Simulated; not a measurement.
System: TiB₂ (space group P6/mmm).

Method: all-electron LAPW DFT, no spin polarisation; energies at scaled volumes of the given cell, shape and fractions fixed, counted from the fit's minimum, third-order Birch-Murnaghan fit. All runs: no spin polarisation.

- k mesh: 10×10×8
- occupations: Fermi–Dirac
- smearing width: 0.05 eV
- potentials: all electron LAPW, scalar relativistic

Describe the result: the energy against volume, with one curve for each functional. The cases: r2SCAN; LDA.

The fitted equilibrium volumes, smallest first, are LDA 8.189, r2SCAN 8.513 Å³/atom. The fitted bulk moduli, smallest first, are r2SCAN 262.9, LDA 280.9 GPa.

r2SCAN:
```
volume (Å³/atom)  energy (meV/atom)
          8.0386              23.82
          8.2096               9.41
          8.3807               1.74
          8.5517               0.14
          8.7227               4.06
          8.8938              13.01
          9.0648              26.49
```

LDA:
```
volume (Å³/atom)  energy (meV/atom)
          8.0386               2.48
          8.2096               0.05
          8.3807               3.81
          8.5517              13.16
          8.7227              27.57
          8.8938              46.55
          9.0648              69.66
```

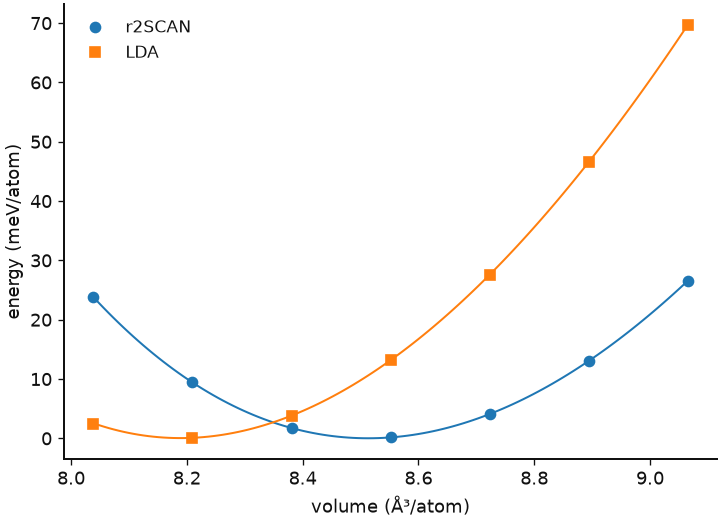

Note: the atomic fractions, and in a volume scan the shape, are frozen while scaling, which makes layered, chain and framework solids too stiff.

Wall-clock times with 3 atoms in the input: LDA equation of state, 24 s; r2SCAN equation of state, 31 s. They ran on 2 threads of Intel Xeon Platinum 8375C (Ice Lake). The times give a sense of scale, and aren't a controlled comparison. The hosts were shared, and the program was a development build.
